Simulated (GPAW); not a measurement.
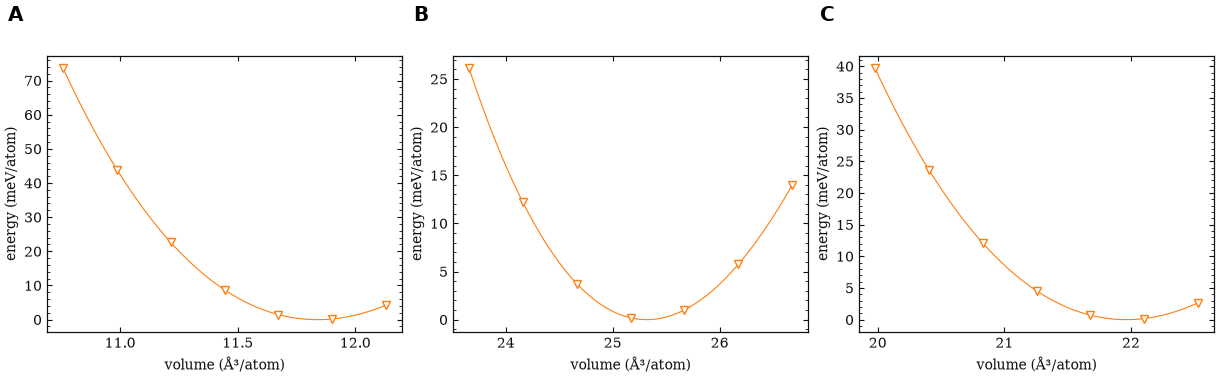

Each panel shows the energy against volume for one of these solids: BeTe, F-43m (No. 216); GaN, F-43m (No. 216); InP, F-43m (No. 216).

How it was computed, with GPAW 26.7.0: PAW DFT in plane waves, on a grid or in atomic orbitals, no spin polarisation; energies at scaled volumes of the given cell, shape and fractions fixed, counted from the fit's minimum, third-order Birch-Murnaghan fit. Level: PBEsol.

Q: Match the panels to the solids.

A: A is GaN (energy from 0.21 meV/atom to 73.58 meV/atom, V0 11.84 Å³/atom, B0 199 GPa); B is InP (energy from 0.18 meV/atom to 26.10 meV/atom, V0 25.32 Å³/atom, B0 67.6 GPa); C is BeTe (energy from 0.17 meV/atom to 39.66 meV/atom, V0 21.96 Å³/atom, B0 60.7 GPa).

Cost: 3 timed runs behind this (PBEsol equation of state; inputs of 2 atoms) took 33 to 65 s of wall time each, on one thread of various AMD EPYC and Intel Xeon processors. The hosts were shared with other jobs, which can slow a run.
